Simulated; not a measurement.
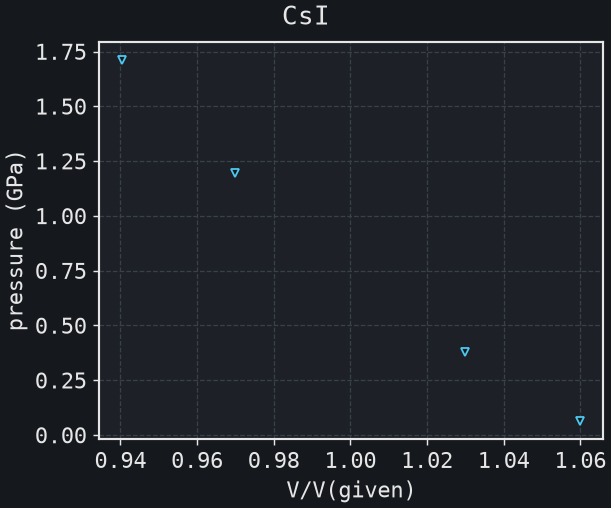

The figure shows the pressure against V/V(given) for CsI, space group Pm-3m (No. 221).

The given structure:
```
CELL_PARAMETERS angstrom
4.56670 0.00000 0.00000
0.00000 4.56670 0.00000
0.00000 0.00000 4.56670
ATOMIC_POSITIONS crystal
Cs 0.00000 0.00000 0.00000
I 0.50000 0.50000 0.50000
```

Computed with an electronic-structure code: periodic Kohn-Sham DFT of a crystal at fixed atoms, scaled to the stated factor times the given cell; pressure positive in compression. Level: PBE.

- method: frozen-core PAW
- relativity: scalar
- k mesh: 7×7×7
- occupations: Fermi–Dirac
- smearing width: 0.01 eV
- wave cutoff: 420 eV
- PAW set: soft_2

V(given) is 47.62 Å³/atom.

The point at V/V(given) 1.000 is left out of the plot. What does the calculation give there?

```json
{"V/V(given)": "1.000", "pressure (GPa)": "0.753"}
```

Note: no spin-orbit coupling on heavy atoms; the volumes run don't bracket the minimum of the energy, so any equilibrium value is extrapolated.

Cost: 5 timed runs behind this (inputs of 2 atoms) took 2.9 to 9.7 s of wall time each (median 3 s), on one thread of Intel Xeon 6975P-C (Granite Rapids). The hosts were shared with other jobs. The program was a development build.
